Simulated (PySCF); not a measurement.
Run report: Ge, band-structure run

The run: band-structure run of Ge (I4₁/amd, 2 atoms in the cell). Method and program: Kohn-Sham DFT of a periodic cell in Gaussian orbitals, r2SCAN, DZVP-MOLOPT-SR/GTH-PBE (PySCF 2.14.0).

The structure derives from a Materials Project entry. The run did not end well.

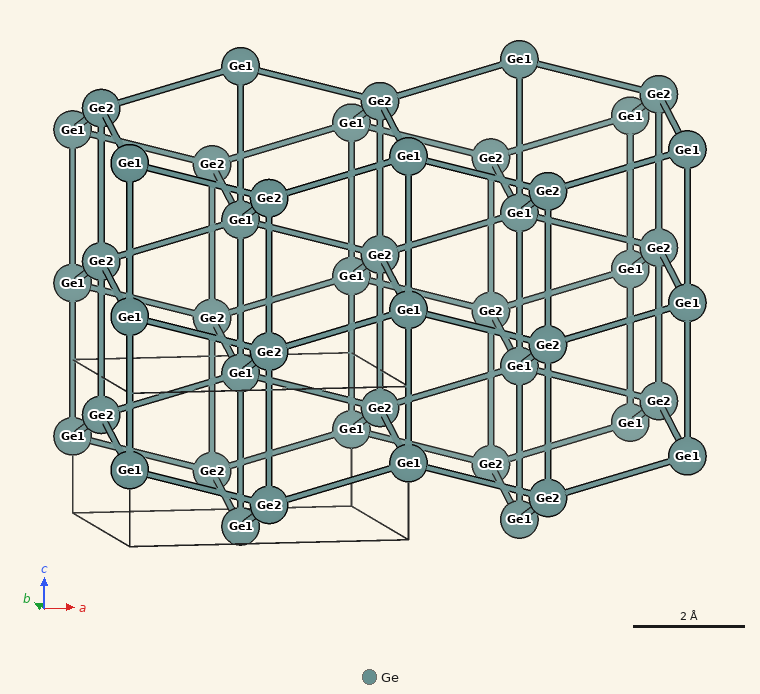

The structure as given in the input (ball-and-stick view of the cell 2 times as large as that of the calculation, set on its symmetry axes, repeated 2 × 1 × 3, seen slightly off an axis; atoms are numbered from 1 in the order of the input). An atom can appear more than once, as a periodic image.

### The input
```python
import json
import numpy as np
from pyscf.pbc import gto, scf, dft, df

cell = gto.Cell()
cell.basis = 'DZVP-MOLOPT-SR-GTH-q4'
cell.pseudo = 'GTH-PBE-q4'
cell.fromfile('Ge.cif')
cell.ke_cutoff = 112  # hartree
cell.exp_to_discard = 0.02
cell.precision = 1e-08
cell.space_group_symmetry = True
cell.symmorphic = False
cell.max_memory = 5040  # MB
cell.verbose = 4
cell.build()

res = {}
kpts = cell.make_kpts([4, 4, 4], space_group_symmetry=True, time_reversal_symmetry=True)
cell.space_group_symmetry = False  # the mesh holds the operations; no search on the supercells of the integral code
mf = dft.KRKS(cell, kpts, xc='r2scan')
mf = mf.multigrid_numint()
mf = mf.smearing(sigma=0.00183747, method='fermi')  # hartree
mf.conv_tol = 1e-07
mf.max_cycle = 60

mf.kernel()
res.update(converged=bool(mf.converged), e_tot=mf.e_tot, nelec=cell.nelectron, nao=cell.nao, mesh=list(map(int, cell.mesh)), a=cell.lattice_vectors().tolist(), coords=cell.atom_coords().tolist(),
           mo_energy=[np.real(x).tolist() for x in mf.mo_energy], mo_occ=[np.real(x).tolist() for x in mf.mo_occ])
res.update(e_free=mf.e_free, e_zero=mf.e_zero)
res.update(kpts=kpts.kpts_scaled_ibz.tolist(), weights=kpts.weights_ibz.tolist())
res['parts'] = {k: float(np.real(v)) for k, v in mf.scf_summary.items() if np.isscalar(v)}
json.dump(res, open('results.json', 'w'))
if not mf.converged:
    raise SystemExit('SCF not converged')

print('levels (eV)')
for i, kp in enumerate(res['kpts'][:40]):
    print('k %7.4f %7.4f %7.4f  ' % tuple(kp), ' '.join('%.3f' % (x * 27.211386) for x in res['mo_energy'][i][:9]))

mf = mf.to_khf()  # unfold to the whole mesh
kpts = mf.kpts
# Mulliken populations
dm, s = np.asarray(mf.make_rdm1()), np.asarray(mf.get_ovlp())
sites = cell.aoslice_by_atom()[:, 2:]
tot = np.einsum('kij,kji->i', dm, s).real / len(kpts)
res['mulliken'] = [cell.atom_charge(i) - tot[a0:a1].sum() for i, (a0, a1) in enumerate(sites)]
print('Mulliken charges', np.round(res['mulliken'], 5))

scaled = np.array([[0.0, 0.0, 0.0], [0.0, 0.0, 0.166667], [0.0, 0.0, 0.333333], [0.0, 0.0, 0.5], [-0.166667, 0.166667, 0.5], [-0.333333, 0.333333, 0.5], [-0.5, 0.5, 0.5], [-0.4, 0.4, 0.4], [-0.3, 0.3, 0.3], [-0.2, 0.2, 0.2], [-0.1, 0.1, 0.1], [0.0, 0.0, 0.0], [0.046237, 0.046237, -0.046237], [0.092473, 0.092473, -0.092473], [0.13871, 0.13871, -0.13871], [0.184946, 0.184946, -0.184946], [0.231183, 0.231183, -0.231183], [0.277419, 0.277419, -0.277419], [0.323656, 0.323656, -0.323656], [0.305242, 0.305242, -0.180242], [0.286828, 0.286828, -0.036828], [0.268414, 0.268414, 0.106586], [0.25, 0.25, 0.25], [0.125, 0.375, 0.125], [0.0, 0.5, 0.0], [-0.107885, 0.558781, 0.107885], [-0.215771, 0.617563, 0.215771], [-0.323656, 0.676344, 0.323656], [-0.367742, 0.632258, 0.367742], [-0.411828, 0.588172, 0.411828], [-0.455914, 0.544086, 0.455914], [-0.5, 0.5, 0.5], [0.0, 0.0, 0.5], [0.035714, 0.035714, 0.464286], [0.071429, 0.071429, 0.428571], [0.107143, 0.107143, 0.392857], [0.142857, 0.142857, 0.357143], [0.178571, 0.178571, 0.321429], [0.214286, 0.214286, 0.285714], [0.25, 0.25, 0.25]])  # GXMGZPNZ1M,XP
e_kn = mf.get_bands(cell.get_abs_kpts(scaled))[0]
res.update(band_k=np.asarray(scaled).tolist(), bands=np.asarray(e_kn).real.tolist())
for kp, e in zip(scaled, np.asarray(e_kn).real):
    print('k %7.4f %7.4f %7.4f  ' % tuple(kp), ' '.join('%8.3f' % (x * 27.211386) for x in e[:10]))
res['done'] = True
json.dump(res, open('results.json', 'w'))
```

### File Ge.cif
```
data_Ge
_cell_length_a 3.89984060
_cell_length_b 3.89984060
_cell_length_c 3.89984060
_cell_angle_alpha 97.37698365
_cell_angle_beta 97.37698365
_cell_angle_gamma 138.00520065
_space_group_name_H-M_alt 'P1'
_space_group_name_Hall 'P 1'
_space_group_IT_number 1
loop_
_space_group_symop_operation_xyz
'x,y,z'
loop_
_atom_site_label
_atom_site_type_symbol
_atom_site_symmetry_multiplicity
_atom_site_Wyckoff_symbol
_atom_site_fract_x
_atom_site_fract_y
_atom_site_fract_z
_atom_site_occupancy
Ge1 Ge 1 a 0.5000000000 0.5000000000 0.0000000000 1
Ge2 Ge 1 a 0.2500000000 0.7500000000 0.5000000000 1
```

Machine: 4 threads of Arm Neoverse V1, 24 GiB of memory available, shared host.

Launch command:
```bash
OMP_NUM_THREADS=4 python -u run.py > log
```

### What the program printed
```
Discarded 0 diffused primitive functions, 0 contracted functions
time reversal: False
k-points in IBZ                         weights
  0:  0.000000,  0.000000,  0.000000    1/64
  1:  0.500000,  0.000000,  0.500000    4/64
  2:  0.500000,  0.500000, -0.000000    2/64
  3:  0.500000,  0.500000,  0.500000    1/64
  4:  0.750000, -0.000000,  0.250000    8/64
  5:  0.750000,  0.250000, -0.000000    4/64
  6:  0.750000,  0.250000,  0.500000    4/64
  7:  0.750000,  0.250000,  0.750000    4/64
  8:  0.750000,  0.500000,  0.500000    8/64
  9:  0.750000,  0.500000,  0.750000    16/64
 10:  0.750000,  0.750000,  0.250000    2/64
 11:  0.750000,  0.750000,  0.500000    8/64
 12:  0.750000,  0.750000,  0.750000    2/64

******** <class 'pyscf.pbc.scf.smearing.SmearingKsymAdaptedKRKS'> ********
method = SmearingKsymAdaptedKRKS
initial guess = minao
damping factor = 0
level_shift factor = 0
DIIS = <class 'pyscf.scf.diis.CDIIS'>
diis_start_cycle = 1
diis_space = 8
diis_damp = 0
SCF conv_tol = 1e-07
SCF conv_tol_grad = None
SCF max_cycles = 60
direct_scf = True
direct_scf_tol = 1e-13

******** PBC SCF flags ********
N kpts (BZ) = 64
N kpts (IBZ) = 13
Exchange divergence treatment (exxdiv) = ewald
    madelung (= occupied orbital energy shift) = 0.11009696866422979
    Total energy shift due to Ewald probe charge = -1/2 * Nelec*madelung = -0.440387874657
DF object = <pyscf.pbc.df.fft.FFTDF object>
XC functionals = r2scan
small_rho_cutoff = 0
Uniform grid, mesh = [40 40 38]
Set gradient conv threshold to 0.000316228
nelec by numeric integration = 7.999999999698721
init E= -7.52215668417043
    sigma = 0.00183747  Optimized mu = 0.301067637188  entropy = 0.156971855267
nelec by numeric integration = 8.000000000117916
    Total E(T) = -7.8235556432106  Free energy = -7.8238440742855  E0 = -7.82369985874805
cycle= 1 E= -7.8235556432106  delta_E= -0.301  |g|= 0.0747  |ddm|= 8.49
    sigma = 0.00183747  Optimized mu = 0.287849740832  entropy = 0.13941050755
nelec by numeric integration = 8.000000000114756
    Total E(T) = -7.82385620057605  Free energy = -7.82411236320136  E0 = -7.8239842818887
cycle= 2 E= -7.82385620057605  delta_E= -0.000301  |g|= 0.00374  |ddm|= 0.367
    sigma = 0.00183747  Optimized mu = 0.288080514668  entropy = 0.140308322428
nelec by numeric integration = 8.000000000115136
    Total E(T) = -7.82385520721525  Free energy = -7.82411301954846  E0 = -7.82398411338186
cycle= 3 E= -7.82385520721525  delta_E= 9.93e-07  |g|= 0.000268  |ddm|= 0.0188
    sigma = 0.00183747  Optimized mu = 0.288077572416  entropy = 0.140096134703
nelec by numeric integration = 8.000000000115092
    Total E(T) = -7.8238556062402  Free energy = -7.82411302868483  E0 = -7.82398431746252
cycle= 4 E= -7.8238556062402  delta_E= -3.99e-07  |g|= 2.41e-05  |ddm|= 0.00221
    sigma = 0.00183747  Optimized mu = 0.288076772841  entropy = 0.140112176468
nelec by numeric integration = 8.000000000115094
    Total E(T) = -7.82385557683939  Free energy = -7.82411302876028  E0 = -7.82398430279984
cycle= 5 E= -7.82385557683939  delta_E= 2.94e-08  |g|= 6.82e-07  |ddm|= 0.000174
    sigma = 0.00183747  Optimized mu = 0.28807681619  entropy = 0.140112031111
```

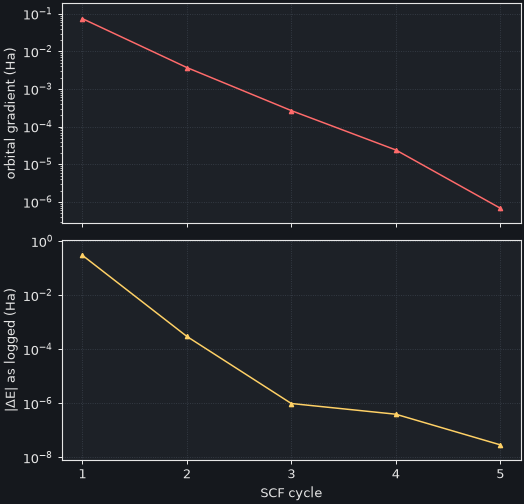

Convergence of the self-consistent field: orbital gradient and size of the energy change against the SCF cycle. The run ended after 5 cycles.

```
nelec by numeric integration = 8.000000000115097
    Total E(T) = -7.82385557710655  Free energy = -7.82411302876036  E0 = -7.82398430293345
Extra cycle  E= -7.82385557710655  delta_E= -2.67e-10  |g|= 5.35e-08  |ddm|= 3.93e-06
converged SCF energy = -7.82385557710655
levels (eV)
k  0.0000  0.0000  0.0000   -6.066 3.652 5.408 5.408 12.993 16.048 16.048 16.641 16.856
k  0.5000  0.0000  0.5000   -0.568 1.175 5.167 5.756 6.464 10.763 11.784 13.956 19.338
k  0.5000  0.5000 -0.0000   -3.212 -3.212 8.500 8.500 10.080 10.080 16.146 16.146 21.093
k  0.5000  0.5000  0.5000   -1.475 -1.475 1.680 1.680 14.559 14.559 19.711 19.711 24.429
k  0.7500 -0.0000  0.2500   -4.489 2.909 5.596 8.516 9.499 10.659 13.601 14.150 16.861
k  0.7500  0.2500 -0.0000   -5.350 0.225 6.191 7.608 12.169 13.442 16.423 16.642 16.752
k  0.7500  0.2500  0.5000   -2.578 -2.578 4.242 4.242 14.750 14.750 16.047 16.047 22.950
k  0.7500  0.2500  0.7500   -4.642 -0.030 3.035 7.821 11.994 15.707 15.808 17.410 18.847
k  0.7500  0.5000  0.5000   -1.747 0.024 3.259 4.901 6.724 13.414 16.652 17.180 22.907
k  0.7500  0.5000  0.7500   -3.064 -0.313 6.124 7.644 9.424 10.748 12.447 14.838 19.684
k  0.7500  0.7500  0.2500   -1.341 3.590 4.339 6.153 6.153 8.779 12.322 12.322 19.896
k  0.7500  0.7500  0.5000   -0.745 2.183 3.197 5.737 8.654 9.311 13.214 13.384 18.588
k  0.7500  0.7500  0.7500   0.675 0.675 3.311 3.311 12.388 12.388 13.238 13.238 17.936
Mulliken charges [-0. -0.]
```

### Outcome

- outcome: stopped at the time limit
- space group (tolerance 0.01 Å): I4₁/amd (141)
- electrons treated: 8
- free energy: −212.9050 eV
- total energy: −212.8980 eV
- Fermi energy: 7.839 eV
- gap on the k-point mesh: none (metallic)
- wall time: 21 min (CPU time 83 min)
- peak memory: 4.7 GiB

### What went wrong

The run was cut off by its time limit, so the output is incomplete. Further notes kept with the run: SCF converged, the step after it ran out of time. Points of doubt noted for this run: coarse mesh.
